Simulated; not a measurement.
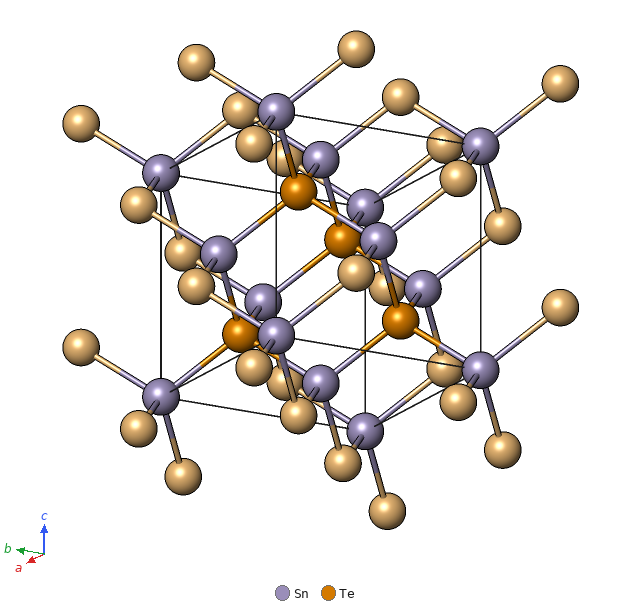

A ball-and-stick rendering, viewed from a general direction. The edges of the conventional unit cell are marked. Bonded atoms from the next cells complete the picture, in fainter colours.

What is this?

- The formula is SnTe.
- It belongs to space group F-43m (No. 216) and has a face-centred cubic lattice.
- Prototype: zinc blende (sphalerite type).
- The cell comprises 4 formula units: 4 Sn, 4 Te.
- The neighbours of Sn are four Te in a tetrahedral arrangement. About every Te there are four Sn in a tetrahedral arrangement.
- The bonds build a three-dimensional framework.

It derives from a structure listed in the Materials Project. Earlier steps of the study may have refined or changed the cell and positions. An electronic-structure calculation with the program was run on it.

The PBE single point behind this (2 atoms in its input) took 4 s (wall time) on one thread (processor not recorded). The program was a development build.
